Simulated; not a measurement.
## Electronic structure of BaWO$_{4}$ in real space

The calculation's input:

```
crystal:
  lattice:
    - [3.9636659173, -6.2842756711, -0.0201245181]
    - [3.9636659173, 6.2842756711, -0.0201245181]
    - [-3.931647653, 0.0, 3.9910558521]
  atoms:
    - { symbol: Ba, position: [0.8750814844, 0.1249185156, 0.75] }
    - { symbol: Ba, position: [0.1249185156, 0.8750814844, 0.25] }
    - { symbol: W, position: [0.3754606992, 0.6245393008, 0.75] }
    - { symbol: W, position: [0.6245393008, 0.3754606992, 0.25] }
    - { symbol: O, position: [0.5766365595, 0.1682601187, 0.3537007799] }
    - { symbol: O, position: [0.8317398813, 0.4233634405, 0.1462992201] }
    - { symbol: O, position: [0.4233634405, 0.8317398813, 0.6462992201] }
    - { symbol: O, position: [0.1682601187, 0.5766365595, 0.8537007799] }
    - { symbol: O, position: [0.2233416826, 0.3141155199, 0.3903717402] }
    - { symbol: O, position: [0.6858844801, 0.7766583174, 0.1096282598] }
    - { symbol: O, position: [0.7766583174, 0.6858844801, 0.6096282598] }
    - { symbol: O, position: [0.3141155199, 0.2233416826, 0.8903717402] }
basis:
  ecutwfc: 420
kpoints:
  mp_grid: { grid: [6, 6, 6] }
hamiltonian:
  xc: pbesol
scf:
  occupations: { method: gaussian, width: 0.02 }
output:
  forces: true
  stress: true
  eigenvalues: true
  write_density: true
  write_potential: true
  elf: true
  volumetric_format: npy
relax:
  adjacent_minimum: "off"
  f_tol: 0.005
  max_steps: 80
  cell: { stress_tol: 0.05 }
```

Run with:

```sh
dft run input.yaml --threads 4 --pin off --max-ram 12288MiB --backend cpu --events-out ev --progress --plain --runs-dir out
```

Below, planes, directions and counts refer to the conventional cell (a = 5.60 Å, b = 5.61 Å, c = 12.55 Å, α = 90.00°, β = 90.00°, γ = 90.04°).

The fields are those of the relaxed geometry.

Space group I4₁/a; a cell that goes back to a database of computed crystals (as listed there, or changed since), not necessarily the ambient phase.

Method: DFT PBEsol, scalar-relativistic, plane waves, PAW.

The density is the valence pseudo-density of a PAW calculation; it isn't the true density close to the nuclei.

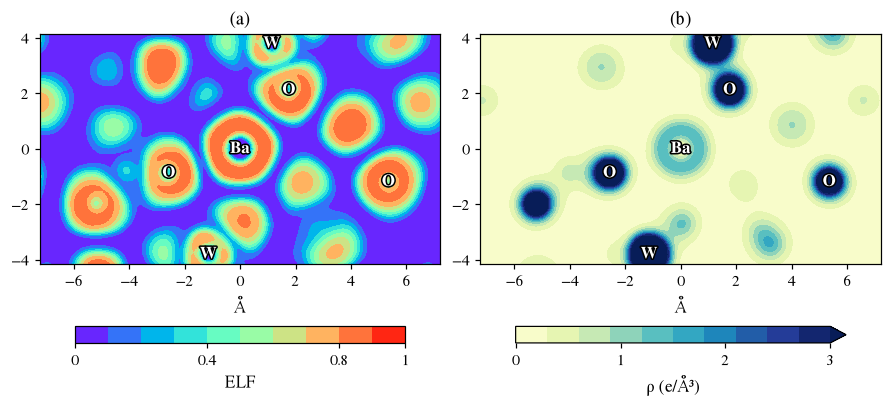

Figure 1. (a) ELF; (b) valence charge density (pseudo) on the (111) plane of the conventional cell.

> Read the bonding off the picture.

- The plane passes through Ba, W and O nuclei.
- Atoms just off the plane (Ba, 0.9 Å away, W, 0.9 Å away and O, 0.3 Å away) can leave unmarked features too.
- W–O (1.79 Å): ρ at the midpoint is about 1.6 e/Å³; the ELF peaks at about 0.75 in the valence shell of O, 0.5 Å from its nucleus, and drops to about 0.30 between the two atoms.
- Ba–O (2.71 Å): ρ at the midpoint is about 0.24 e/Å³, with its minimum of 0.2 e/Å³ about 1.5 Å from Ba; the ELF is about 0.15 at the midpoint; a closed-shell, largely ionic contact.
- Ba–O (2.76 Å): the density is about 0.22 e/Å³ at the midpoint, with its minimum of 0.19 e/Å³ about 1.5 Å from Ba; the ELF is about 0.15 at the midpoint (an ionic contact with no shared pair).
- Between the atoms the lowest density in this plane is 0.01 e/Å³.
- The features right at Ba and W lie inside the PAW spheres, where the map follows smoothed inner orbitals and isn't to be read closely.

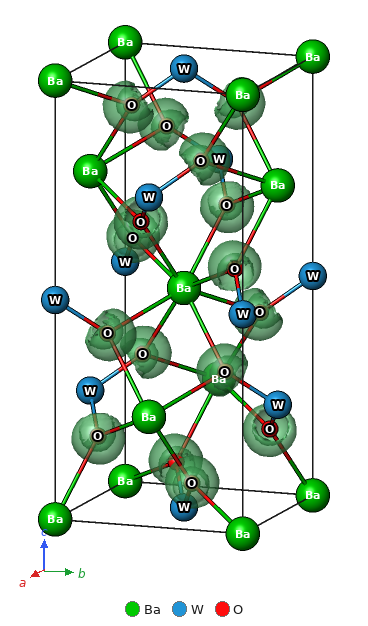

Figure 2. Isosurface of the electron localisation function at 0.8 (green), seen slightly off an axis. Only the valence region is drawn (cores and ρ < 0.01 e/Å³ removed). Sticks mark near contacts.

> What do the ELF domains correspond to?

The ELF exceeds this value in 16 regions wrapped around O (the valence shell of each), counted in one cell of 24 atoms. Regions shared between cells count once.

> Does the calculation give a band gap?

It is gapped, with a Kohn–Sham gap of 4.7 eV at the computed k-points (the band edges may lie off the mesh, which would make the gap smaller).

The PBEsol cell relaxation behind this (12 atoms in its input) needed 1.7 min on 4 threads of Arm Neoverse V1, with a peak memory of 1 GiB. The host was shared, so the time is rough. The program was a development build.
